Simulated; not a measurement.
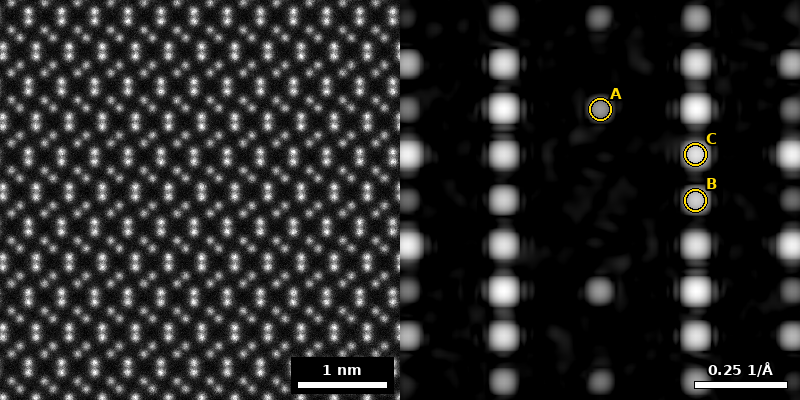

Integrated-DPC-like image of EuAg (Pnma, No. 62) along [011]. Simulated as the projected potential of neutral atoms (B = 0.5 Å²) blurred by a 0.56 Å probe, the thin-sample limit of integrated differential phase contrast. Shot noise was added. Structure used: the geometry given to an electronic-structure calculation, possibly off equilibrium.

The right panel is the modulus of the image's Fourier transform on a logarithmic scale.

a = 8.037 Å, b = 4.764 Å, c = 6.258 Å, α = 90.00°, β = 90.00°, γ = 90.00°

> Index the marked spots and give their plane spacings (the zone axis points at the viewer; indices equivalent by symmetry, or all signs reversed, are as good).

A: (-2 0 0), d = 4.02 Å; B: (0 1 -1), d = 3.79 Å; C: (-1 1 -1), d = 3.43 Å. A and B enclose 90°, and every spot obeys the zone law hu + kv + lw = 0 for [011].

Time and hardware: the run behind this (8 atoms in its input) took 32 s on 2 threads (processor not recorded). The program was a development build.
